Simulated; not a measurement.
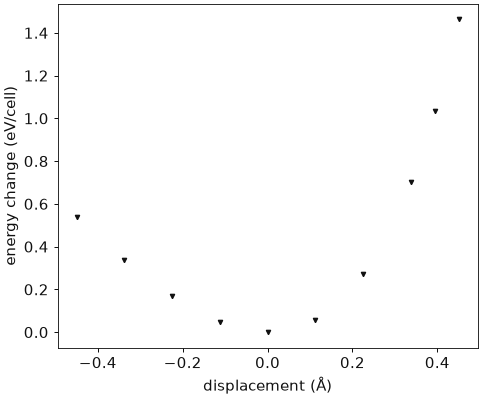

How it was computed, with an electronic-structure code: one atom of a crystal moved along a line, all else fixed, by plane-wave density functional theory with PAW datasets, free energies less that of the undisturbed cell; scalar-relativistic. Level: r2SCAN, no spin polarisation.

- wave cutoff: 500 eV
- k mesh: 6×6×2
- occupations: Gaussian
- smearing width: 0.05 eV
- k shift: (0, 0, 0) (mesh steps)
- start: as given
- moved atom: 3
- direction: (0, 0, 1) (Cartesian unit vector)

Structure:
```yaml
crystal:
  lattice:
    - [3.82270, 0.00000, 0.00000]
    - [-1.91135, 3.31056, 0.00000]
    - [0.00000, 0.00000, 12.52000]
  atoms:
    - { symbol: Zn, position: [0.00000, 0.00000, 0.00000] }
    - { symbol: Zn, position: [0.00000, 0.00000, 0.50000] }
    - { symbol: Zn, position: [0.33333, 0.66667, 0.25000] }
    - { symbol: Zn, position: [0.66667, 0.33333, 0.75000] }
    - { symbol: S, position: [0.00000, 0.00000, 0.18750] }
    - { symbol: S, position: [0.00000, 0.00000, 0.68750] }
    - { symbol: S, position: [0.33333, 0.66667, 0.43750] }
    - { symbol: S, position: [0.66667, 0.33333, 0.93750] }
```

Energy change against displacement for ZnS, space group P6_3mc (No. 186).

The energy rises on both sides of the starting structure, which is therefore the lowest of these points. The energy change is 0.54 eV/cell at displacement −0.4500 Å and 1.46 eV/cell at 0.4500 Å; the lowest computed point is at displacement 0.0000 Å (0.00 eV/cell). The harmonic force constant k (E = k x²/2 near the start) is 8.37 eV/Å².

Keep in mind: reference crystal is not relaxed.

Time and hardware: 10 of the runs behind this (r2SCAN single point; inputs of 8 atoms) needed 9.4 to 12 s of wall time each (median 9.9 s), on 2 threads of Arm Neoverse V2. Launch command: `dft run input.yaml --threads 2 --pin off --max-ram 5120MiB --backend cpu --events-out ev --progress --plain --runs-dir out`. The hosts were shared, and the program was a development build.
